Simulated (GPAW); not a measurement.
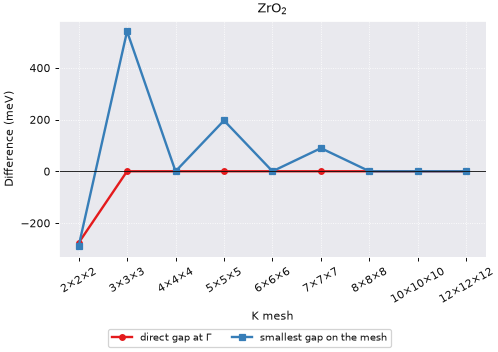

Gaps of fluorite-type ZrO2, space group Fm-3m (No. 225), 3 atoms in the primitive cell (cubic a = 5.090 Å) as the k mesh is raised, all else fixed. The plot shows differences from the last run, and for the smallest gap from the finest mesh that holds both band edges. The cell is at −6 GPa in PBEsol. Method: PBEsol, PAW data sets generated in the run's folder for this functional, no spin polarisation, no spin-orbit coupling, 800 eV cutoff, Fermi-Dirac smearing of 0.05 eV (GPAW 26.7.0).

> How well are these gaps converged with the k mesh?

The direct gap at Γ starts −277 meV from the last run and stays within 10 meV of it from 3×3×3 on. The smallest gap needs the band edges (X and Γ) on the mesh. The meshes that have them give 2.987 eV (2×2×2), 3.277 eV (4×4×4), 3.277 eV (6×6×6), 3.277 eV (8×8×8), 3.277 eV (10×10×10) and 3.277 eV (12×12×12), the last being the best value; the others give 3.818 eV (3×3×3), 3.473 eV (5×5×5) and 3.366 eV (7×7×7).

```
  k mesh  direct gap at Γ (eV)  smallest gap on the mesh (eV)
   2×2×2                 3.541                          2.987
   3×3×3                 3.818                          3.818
   4×4×4                 3.818                          3.277
   5×5×5                 3.818                          3.473
   6×6×6                 3.818                          3.277
   7×7×7                 3.818                          3.366
   8×8×8                 3.818                          3.277
10×10×10                 3.818                          3.277
12×12×12                 3.818                          3.277
```

LDA, GGA and most meta-GGA functionals understate gaps. The usual form of ZrO2 is monoclinic (baddeleyite).

Cost: 9 timed runs behind this took 7.9 to 63 s of wall time each (median 18 s), on one thread of Arm Neoverse V1. The hosts were shared, so the times are rough.
